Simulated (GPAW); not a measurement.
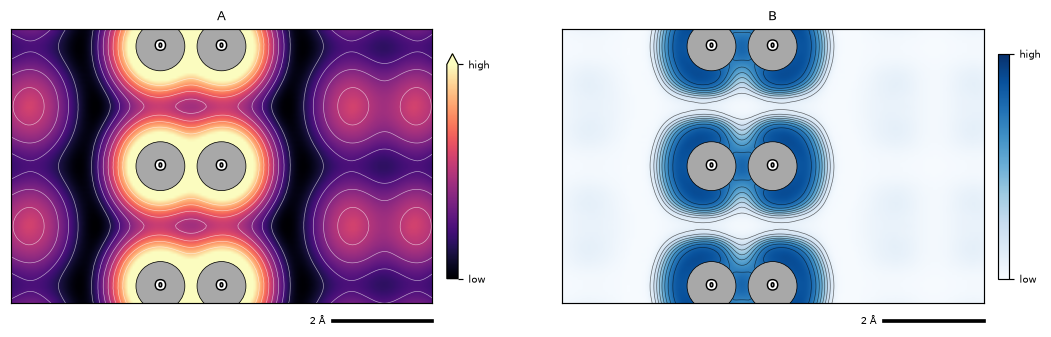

O: 2 fields on the (110) plane of the conventional cell, with unlabelled colour scales. Grey discs cover the atomic cores.

Space group Fmmm; a cell that goes back to a database of computed crystals (as listed there, or changed since), not necessarily the ambient phase; not relaxed (largest force 1.2 eV/Å); computed pressure about −2 GPa in this cell.

Theory: Kohn-Sham DFT of a periodic cell, PBE, GPAW PAW data sets (gpaw-data 1.2.1) in GPAW.

Q: The panels show electron localisation function and valence pseudo-density in some order. Assign them.

A: Panel A: valence pseudo-density. Panel B: electron localisation function. From the grid: O–O (1.23 Å): ρ is about 3.5 e/Å³ halfway; the ELF peaks at about 0.80 between the atoms (inside overlapping PAW spheres, so only a guide), as expected for a covalent bond.

The PBE single point behind this (2 atoms in its input) took 2.6 min of wall time on one thread of Arm Neoverse V2. The host was shared with other jobs, which can slow a run.
